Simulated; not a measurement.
Run report: Al, geometry relaxation (part 2 of 2)

Continued. System: Al (slab, 12 atoms in the cell). Method: DFT PBE, scalar-relativistic, plane waves, PAW, no spin polarisation; cutoff 420 eV, 6×6×1 k-mesh, Gaussian smearing of 0.1 eV. The structure derives from an entry of the Crystallography Open Database. The input holds or restrains some coordinates. It belongs to a series of runs on one base structure; here: clean slab, lower half held.

Geometry of the input (Å; fractional positions):
```
5.7143  0.0000  0.0000
-2.8572  4.9487  0.0000
0.0000  0.0000  21.6657
Al 0.3333  0.1667  0.3923
Al 0.3333  0.6667  0.3923
Al 0.8333  0.1667  0.3923
Al 0.8333  0.6667  0.3923
Al 0.6667  0.3333  0.5000
Al 0.6667  0.8333  0.5000
Al 0.1667  0.3333  0.5000
Al 0.1667  0.8333  0.5000
Al -0.0000  0.5000  0.6077
Al 0.0000  0.0000  0.6077
Al 0.5000  0.5000  0.6077
Al 0.5000  0.0000  0.6077
```

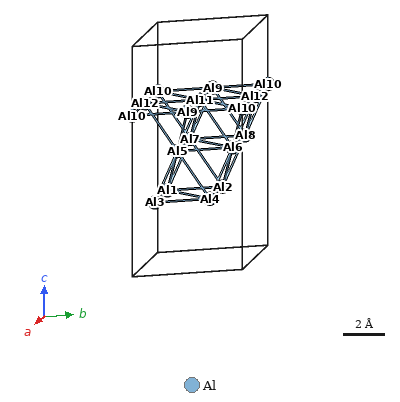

The geometry at step 1 of the log (ball-and-stick view of the cell of the calculation, with the vacuum cut short, seen slightly off an axis; atoms are numbered from 1 in the order of the input).

### Log, continued
```
SCF iter   1: F=—  HF=-6447.215014 eV  |F-HF|=—  |Δ(HF+E_count)|=         —  Δρ=1.64e-3  dr2=1.42e-1  ethr=4.09e-4  p=-0.000 e·Å  D=-3.77e-6 V/Å  ΔV_dip=0.00 eV  dr2_dipole=2.42e-2  V_vac-E_F(+/−)=3.89/3.89 eV  ⟨swp⟩=1.0  Hψ=886  notcnv=0  defer=25
efield: sawtooth ramp at fractional position 0.9800 (handed on by an earlier solve), width 0.0400; the density the first Hamiltonian is built on has a dipole p = -0.000 e·Å; the dipole correction subtracts the counter field D = -3.77e-6 V/Å, which shifts the + side's vacuum level by +0.00 eV against the − side's; the planar-averaged density in the ramp window peaks in size at 2.0e-7 e/Å³
preconditioner: auto → LDOS  [metal: Δε(μ)=0.089 eV  Ē_g=6.135 eV  σ=0.100 eV  W_gap=0.44  n_scr=52 (ndim 8)  ℏωp=9.0 eV  f_vac=0.558  D(μ)=5.27/eV (n_scr^D=8)  β→1.0]
SCF iter   2: F=—  HF=-6447.201749 eV  |F-HF|=—  |Δ(HF+E_count)|=   1.33e-2  Δρ=6.10e-4  dr2=9.44e-3  ethr=3.94e-4  p=0.006 e·Å  D=1.66e-3 V/Å  ΔV_dip=-0.04 eV  dr2_dipole=6.86e-5  V_vac-E_F(+/−)=3.85/3.89 eV  ⟨swp⟩=2.1  Hψ=248  notcnv=0  defer=25
SCF iter   3: F=—  HF=-6447.200477 eV  |F-HF|=—  |Δ(HF+E_count)|=   1.27e-3  Δρ=2.22e-4  dr2=2.01e-3  ethr=2.62e-5  p=0.001 e·Å  D=2.50e-4 V/Å  ΔV_dip=-0.01 eV  dr2_dipole=5.28e-5  V_vac-E_F(+/−)=3.92/3.93 eV  ⟨swp⟩=2.0  Hψ=307  notcnv=0  defer=25
SCF iter   4: F=—  HF=-6447.200328 eV  |F-HF|=—  |Δ(HF+E_count)|=   1.49e-4  Δρ=7.85e-5  dr2=3.08e-4  ethr=5.57e-6  p=0.000 e·Å  D=1.09e-4 V/Å  ΔV_dip=-0.00 eV  dr2_dipole=4.01e-5  V_vac-E_F(+/−)=3.92/3.92 eV  ⟨swp⟩=2.1  Hψ=256  notcnv=0  defer=25
SCF iter   5: F=—  HF=-6447.200324 eV  |F-HF|=—  |Δ(HF+E_count)|=   4.11e-6  Δρ=2.36e-5  dr2=1.22e-5  ethr=8.57e-7  p=-0.000 e·Å  D=-7.87e-6 V/Å  ΔV_dip=0.00 eV  dr2_dipole=5.18e-10  V_vac-E_F(+/−)=3.92/3.92 eV  ⟨swp⟩=2.1  Hψ=267  notcnv=0  defer=25
SCF iter   6: F=—  HF=-6447.200235 eV  |F-HF|=—  |Δ(HF+E_count)|=   8.90e-5  Δρ=5.17e-6  dr2=6.46e-7  ethr=3.38e-8  p=-0.000 e·Å  D=-1.99e-5 V/Å  ΔV_dip=0.00 eV  dr2_dipole=1.32e-7  V_vac-E_F(+/−)=3.92/3.92 eV  ⟨swp⟩=2.6  Hψ=365  notcnv=0  defer=25
iter 7 did not close the SCF: its close was put off until two iterations running show no level that it waits for move by more than its bar (scf_convergence_deferred on its scf_iter line)
SCF iter   7: F=-6447.200236 eV  HF=-6447.200236 eV  |F-HF|=2.87e-8  |Δ(HF+E_count)|=   4.67e-7  Δρ=1.02e-6  dr2=1.60e-8  ethr=2.78e-10  p=-0.000 e·Å  D=-3.13e-5 V/Å  ΔV_dip=0.00 eV  dr2_dipole=1.71e-9  V_vac-E_F(+/−)=3.92/3.92 eV  ⟨swp⟩=22.0  Hψ=1937  notcnv=0
iter 8 did not close the SCF: its close was put off until two iterations running show no level that it waits for move by more than its bar (scf_convergence_deferred on its scf_iter line)
SCF iter   8: F=-6447.200236 eV  HF=-6447.200236 eV  |F-HF|=2.19e-9  |Δ(HF+E_count)|=   3.72e-8  Δρ=2.28e-7  dr2=9.98e-10  ethr=4.44e-11  p=-0.000 e·Å  D=-3.55e-5 V/Å  ΔV_dip=0.00 eV  dr2_dipole=1.35e-10  V_vac-E_F(+/−)=3.92/3.92 eV  ⟨swp⟩=8.3  Hψ=1300  notcnv=0
SCF iter   9: F=-6447.200236 eV  HF=-6447.200236 eV  |F-HF|=1.24e-10  |Δ(HF+E_count)|=   2.79e-9  Δρ=4.83e-8  dr2=9.77e-11  ethr=2.77e-12  p=-0.000 e·Å  D=-3.57e-5 V/Å  ΔV_dip=0.00 eV  dr2_dipole=5.42e-12  V_vac-E_F(+/−)=3.92/3.92 eV  ⟨swp⟩=7.0  Hψ=1147  notcnv=0
SCF 2 converged in 9 iterations: F = -6447.200236 eV  dr2 = 9.77e-11
  greatest PAW one-centre occupation: 0.463 electrons in one spin orbital (limit 2), on the Al atom at site 11 (counted from 0), in its partial waves of l = 0
relax step   2: F+E_penalty+E_count = -6447.20023583 eV  Δ(F+E_penalty+E_count) = -1.158e-2 eV  max|allowed force component| = 4.662e-2 eV/Å  Δτ_max = 0.0893 Å  (9 SCF iters, accepted)
SCF iter   1: F=—  HF=-6447.203258 eV  |F-HF|=—  |Δ(HF+E_count)|=         —  Δρ=4.48e-4  dr2=1.03e-2  ethr=3.08e-4  p=-0.000 e·Å  D=-3.57e-5 V/Å  ΔV_dip=0.00 eV  dr2_dipole=1.75e-3  V_vac-E_F(+/−)=3.92/3.92 eV  ⟨swp⟩=2.0  Hψ=485  notcnv=0  defer=25
efield: sawtooth ramp at fractional position 0.9800 (handed on by an earlier solve), width 0.0400; the density the first Hamiltonian is built on has a dipole p = -0.000 e·Å; the dipole correction subtracts the counter field D = -3.57e-5 V/Å, which shifts the + side's vacuum level by +0.00 eV against the − side's; the planar-averaged density in the ramp window peaks in size at 5.1e-8 e/Å³
preconditioner: auto → LDOS  [metal: Δε(μ)=0.066 eV  Ē_g=6.101 eV  σ=0.100 eV  W_gap=0.35  n_scr=52 (ndim 8)  ℏωp=9.0 eV  f_vac=0.552  D(μ)=6.41/eV (n_scr^D=26)  β→1.0]
SCF iter   2: F=—  HF=-6447.202243 eV  |F-HF|=—  |Δ(HF+E_count)|=   1.01e-3  Δρ=1.55e-4  dr2=7.43e-4  ethr=2.85e-5  p=-0.001 e·Å  D=-3.06e-4 V/Å  ΔV_dip=0.01 eV  dr2_dipole=1.35e-4  V_vac-E_F(+/−)=3.93/3.92 eV  ⟨swp⟩=1.1  Hψ=286  notcnv=0  defer=25
SCF iter   3: F=—  HF=-6447.202171 eV  |F-HF|=—  |Δ(HF+E_count)|=   7.29e-5  Δρ=6.86e-5  dr2=1.50e-4  ethr=2.06e-6  p=-0.000 e·Å  D=-5.90e-5 V/Å  ΔV_dip=0.00 eV  dr2_dipole=2.14e-7  V_vac-E_F(+/−)=3.91/3.91 eV  ⟨swp⟩=2.1  Hψ=316  notcnv=0  defer=25
SCF iter   4: F=—  HF=-6447.202167 eV  |F-HF|=—  |Δ(HF+E_count)|=   3.52e-6  Δρ=1.61e-5  dr2=1.13e-5  ethr=4.16e-7  p=-0.000 e·Å  D=-6.78e-5 V/Å  ΔV_dip=0.00 eV  dr2_dipole=1.52e-6  V_vac-E_F(+/−)=3.92/3.91 eV  ⟨swp⟩=2.1  Hψ=252  notcnv=0  defer=25
SCF iter   5: F=—  HF=-6447.202217 eV  |F-HF|=—  |Δ(HF+E_count)|=   4.99e-5  Δρ=5.39e-6  dr2=5.92e-7  ethr=3.14e-8  p=-0.000 e·Å  D=-2.08e-5 V/Å  ΔV_dip=0.00 eV  dr2_dipole=6.48e-8  V_vac-E_F(+/−)=3.92/3.91 eV  ⟨swp⟩=2.3  Hψ=308  notcnv=0  defer=25
SCF iter   6: F=-6447.202217 eV  HF=-6447.202217 eV  |F-HF|=5.08e-8  |Δ(HF+E_count)|=   3.39e-7  Δρ=1.48e-6  dr2=3.28e-8  ethr=2.78e-10  p=-0.000 e·Å  D=-1.12e-5 V/Å  ΔV_dip=0.00 eV  dr2_dipole=1.85e-9  V_vac-E_F(+/−)=3.91/3.91 eV  ⟨swp⟩=20.4  Hψ=1892  notcnv=0
SCF 3 converged in 6 iterations: F = -6447.202217 eV  dr2 = 3.28e-8
relax step   3: F+E_penalty+E_count = -6447.20221727 eV  Δ(F+E_penalty+E_count) = -1.981e-3 eV  max|allowed force component| = 2.984e-3 eV/Å  Δτ_max = 0.0252 Å  (6 SCF iters, accepted)
WARN: The input density's exchange-correlation potential varies sharply where the density is thin. Do not read a vacuum level from v_tot or v_xc, or from such a field of the output density. On a cell that repeats whose density bears no net charge and no dipole along the vacuum's axis use v_es (v_loc + v_h of the components); under efield.dipole_correction with no amplitude use v_es + v_field, which holds any external_charges[].barrier, or the levels of the report's work_function block, which leave it out; under a non-zero efield.amplitude the vacuum is tilted and has no level; on a cell that repeats and bears such a dipole with no correction it is tilted too, and efield.dipole_correction with no amplitude gives each side of its ramp a level where efield: is served; in a cell that repeats whose density bears a net charge (total_charge, or a fill off its count) it is curved and has none; of a slab under crystal.periodic whose density bears no net charge use v_es, which has a level on each side, short of where the two are joined; of another it falls or rises all the way out and has none; of a slab beside external_charges read slab_vacuum_level instead, which it has where they leave it neutral. The grid or the basis barely resolves most such structure, and the values can differ between equally converged runs; as a rule a tighter scf.convergence.dr2_threshold does not remove it. Where the density itself ripples (under the LDA too) a higher basis.ecutwfc lessens it. The files hold the spikes' plane waves up to the density's cutoff. Files: v_tot and the like, and their columns of v_z.tsv (output.write_potential); v_xc and the like, and their columns of v_comp_z.tsv (output.write_potential_components); where files of the output density stand in their place, no point of their own thin density is over the threshold below, and this is of outcome.potential() and, of a run that writes arrays (npy), the arrays of these names. Measured: with its Gaussian average of σ = 0.25 Å subtracted twice, the exchange-correlation potential is over 0.1 eV at 4 of the grid points where the equally averaged density (valence and model cores) is under 1e-3 e/Å³, and 0.155 eV at the most among them, at an averaged density of 1.1e-7 e/Å³. See output.write_potential in the manual, Limitations
SCF converged after 6 iterations
Free energy (F): -6447.202217 eV
Harris-Foulkes:  -6447.202217 eV  (|F-HF|=5.08e-8)
Internal energy: -6447.171068 eV  (E = F + TS)
E sigma→0 (E₀):  -6447.186642 eV
Entropy (-TS):   -0.031150 eV (-2.596 meV/atom)
Fermi energy:    -0.046910 eV
Dipole field:    D = -0.000044 V/Å  (p = -0.000150 e·Å, saw-weighted, corrected)
Work function:   Φ+ = 3.9152 eV   Φ− = 3.9142 eV
Levels:          The Fermi level and band energies are counted from a zero that moves with the ramp; work functions are not
--- Per-component energies (eV) ---
  E_band       = -148.887123
  E_kinetic    = 260.702236
  E_local      = -6902.800299  (includes V_loc(G=0)·N_el)
  E_nonlocal   = 125.942689
  E_hartree    = 3374.101810
  E_xc         = -469.179803
  E_vxc        = -337.132204  (∫ρ·V_xc dr)
  E_paw        = -5607.805221  (= ΣΔE_a)
  E_vpaw       = -43.796599  (= ΣTr[D̂ρ^β])
  E_aug_tail   = -0.000026  (compensation charges beyond the density's cutoff)
  E_efield     = 0.000000  (sawtooth field / dipole correction)
  E_vefield    = -0.000051  (∫n·V_field dr)
  E_ewald      = 2771.867546
  E_smearing   = -0.031150  (= −TS)
  E_closure    = 0.000000  (closes the sum)
  Σ components = -6447.202217   (vs F -6447.202217, Δ=0.00e0)
--- Forces (eV/Å), atoms counted from 1 ---
  atom   1  Al    -0.00000000    -0.00000000     0.00366020
  atom   2  Al     0.00000000    -0.00000000     0.00366020
  atom   3  Al     0.00000000    -0.00000000     0.00366020
  atom   4  Al    -0.00000000    -0.00000000     0.00366020
  atom   5  Al    -0.00000000    -0.00000000    -0.00066192
  atom   6  Al    -0.00000000    -0.00000000    -0.00066192
  atom   7  Al    -0.00000000    -0.00000000    -0.00066192
  atom   8  Al    -0.00000000    -0.00000000    -0.00066192
  atom   9  Al     0.00000000     0.00000000    -0.00298441
  atom  10  Al    -0.00000000     0.00000000    -0.00298441
  atom  11  Al    -0.00000000     0.00000000    -0.00298441
  atom  12  Al     0.00000000     0.00000000    -0.00298441
  max |Σ_I F_I| component: 5.55e-5 eV/Å
--- Band table (eV; the first three rows and the last of 7) ---
  k-point 0: bands = ["-10.6117", "-8.9051", "-6.2058", "-4.7391", "-4.7391", "-4.7391", "-4.7074", "-4.7074", "-4.7074", "-3.3281", "-3.3281", "-3.3281", "-3.1002", "-2.7828", "-2.7828", "-2.7828", "-0.4333", "-0.4333", "-0.4333", "-0.1977", "-0.1977", "-0.1977", "0.4556", "2.5494", "2.5494", "2.5494", "2.5974", "2.5974", "2.5974", "2.9072"]
  k-point 1: bands = ["-10.4445", "-8.7391", "-6.4921", "-6.0403", "-5.5229", "-5.5229", "-4.8273", "-3.8857", "-3.8857", "-3.6213", "-3.6213", "-2.9428", "-2.7807", "-2.0305", "-1.9640", "-1.9640", "-1.0404", "-1.0404", "-0.8849", "0.6125", "0.7387", "0.7387", "0.8372", "1.7286", "1.8141", "1.8141", "3.0690", "3.5801", "3.5801", "3.8473"]
  k-point 2: bands = ["-9.9441", "-8.2426", "-7.9606", "-6.2764", "-6.0060", "-6.0060", "-5.5457", "-4.3480", "-4.3480", "-3.6071", "-2.4710", "-2.3154", "-2.3154", "-1.5681", "-1.5681", "-0.6893", "-0.4301", "-0.4301", "-0.1384", "1.0741", "1.1478", "1.1478", "1.3912", "1.6419", "1.6419", "2.3181", "2.3181", "3.0980", "3.3908", "3.3908"]
  k-point 6: bands = ["-8.6186", "-8.6186", "-8.6186", "-6.9280", "-6.9280", "-6.9280", "-4.2429", "-4.2429", "-4.2429", "-2.8467", "-2.8467", "-2.7789", "-1.7032", "-1.2217", "-1.2217", "-1.2217", "-0.9133", "-0.9132", "1.5912", "1.5912", "1.9807", "2.0463", "2.0463", "2.0463", "2.7652", "2.7652", "2.7652", "3.2899", "3.2899", "3.2899"]
--- Relaxed structure (3 steps of the walk, 3 accepted, 0 SCFs on fresh bases) ---
  F+E_penalty+E_count = -6447.20221727 eV   max|allowed force component| = 2.984e-3 eV/Å
  atoms:
    - { symbol: Al, position: [0.33333333333333337, 0.16666666666666666, 0.39232503900000004] }
    - { symbol: Al, position: [0.33333333333333337, 0.6666666666666666, 0.39232503900000004] }
    - { symbol: Al, position: [0.8333333333333334, 0.16666666666666666, 0.39232503900000004] }
    - { symbol: Al, position: [0.8333333333333333, 0.6666666666666666, 0.39232503900000004] }
    - { symbol: Al, position: [0.6666666666666667, 0.33333333333333337, 0.49852641768654987] }
    - { symbol: Al, position: [0.6666666666666667, 0.8333333333333335, 0.49852641768654987] }
    - { symbol: Al, position: [0.16666666666666666, 0.33333333333333337, 0.49852641768654987] }
    - { symbol: Al, position: [0.16666666666666674, 0.8333333333333335, 0.49852641768654987] }
    - { symbol: Al, position: [0.0, 0.5, 0.6047167589681908] }
    - { symbol: Al, position: [-8.301497729782565e-19, 9.729412467078009e-35, 0.6047167589681908] }
    - { symbol: Al, position: [0.5, 0.5, 0.6047167589681908] }
    - { symbol: Al, position: [0.5, 1.9458824934156018e-34, 0.6047167589681908] }
```

### Trajectory as extended XYZ (Å, eV, eV/Å), 3 frames, from step=1 to step=3
```
12
Lattice="5.7143 0.0000 0.0000 -2.8572 4.9487 0.0000 0.0000 0.0000 21.6657" Properties=species:S:1:pos:R:3:forces:R:3 step=1 energy=-6447.18866
Al    1.4286    0.8248    8.5000    0.0000   0.0000   0.0968
Al    0.0000    3.2992    8.5000    0.0000   0.0000   0.0968
Al    4.2857    0.8248    8.5000    0.0000   0.0000   0.0968
Al    2.8572    3.2992    8.5000    0.0000   0.0000   0.0968
Al    2.8572    1.6496   10.8329    0.0000   0.0000   0.0002
Al    1.4286    4.1239   10.8329    0.0000   0.0000   0.0002
Al    0.0000    1.6496   10.8329    0.0000   0.0000   0.0002
Al   -1.4286    4.1239   10.8329    0.0000   0.0000   0.0002
Al   -1.4286    2.4744   13.1657    0.0000   0.0000  -0.0970
Al    0.0000    0.0000   13.1657    0.0000   0.0000  -0.0970
Al    1.4286    2.4744   13.1657    0.0000   0.0000  -0.0970
Al    2.8572    0.0000   13.1657    0.0000   0.0000  -0.0970
12
Lattice="5.7143 0.0000 0.0000 -2.8572 4.9487 0.0000 0.0000 0.0000 21.6657" Properties=species:S:1:pos:R:3:forces:R:3 step=2 energy=-6447.20024
Al    1.4286    0.8248    8.5000    0.0000   0.0000  -0.0395
Al    0.0000    3.2992    8.5000    0.0000   0.0000  -0.0395
Al    4.2857    0.8248    8.5000    0.0000   0.0000  -0.0395
Al    2.8572    3.2992    8.5000    0.0000   0.0000  -0.0395
Al    2.8572    1.6496   10.7894    0.0000   0.0000  -0.0071
Al    1.4286    4.1239   10.7894    0.0000   0.0000  -0.0071
Al    0.0000    1.6496   10.7894    0.0000   0.0000  -0.0071
Al   -1.4286    4.1239   10.7894    0.0000   0.0000  -0.0071
Al   -1.4286    2.4744   13.0764    0.0000   0.0000   0.0466
Al    0.0000    0.0000   13.0764    0.0000   0.0000   0.0466
Al    1.4286    2.4744   13.0764    0.0000   0.0000   0.0466
Al    2.8572    0.0000   13.0764    0.0000   0.0000   0.0466
12
Lattice="5.7143 0.0000 0.0000 -2.8572 4.9487 0.0000 0.0000 0.0000 21.6657" Properties=species:S:1:pos:R:3:forces:R:3 step=3 energy=-6447.20222
Al    1.4286    0.8248    8.5000    0.0000   0.0000   0.0037
Al    0.0000    3.2992    8.5000    0.0000   0.0000   0.0037
Al    4.2857    0.8248    8.5000    0.0000   0.0000   0.0037
Al    2.8572    3.2992    8.5000    0.0000   0.0000   0.0037
Al    2.8572    1.6496   10.8009    0.0000   0.0000  -0.0007
Al    1.4286    4.1239   10.8009    0.0000   0.0000  -0.0007
Al    0.0000    1.6496   10.8009    0.0000   0.0000  -0.0007
Al   -1.4286    4.1239   10.8009    0.0000   0.0000  -0.0007
Al   -1.4286    2.4744   13.1016    0.0000   0.0000  -0.0030
Al    0.0000    0.0000   13.1016    0.0000   0.0000  -0.0030
Al    1.4286    2.4744   13.1016    0.0000   0.0000  -0.0030
Al    2.8572    0.0000   13.1016    0.0000   0.0000  -0.0030
```

### Results in brief

```tsv
quantity	value
outcome	converged under the restraints of the input
electrons treated	36
free energy	−6447.2022 eV
work function, top face	3.92 eV
work function, bottom face	3.91 eV
Fermi energy	−0.047 eV
gap on the k-point mesh	none (metallic)
final volume	612.67 Å³
work function (upper face)	3.92 eV
largest force (length of the vector) at the end, held atoms and coordinates included	0.004 eV/Å
hardware	4 threads of Intel Xeon (Sapphire Rapids), 32 GiB of memory available, shared host
wall time	7.8 s (CPU time 29 s)
peak memory	0.9 GiB
```

Warnings of the run: the exchange-correlation potential is rough where the density is thin.
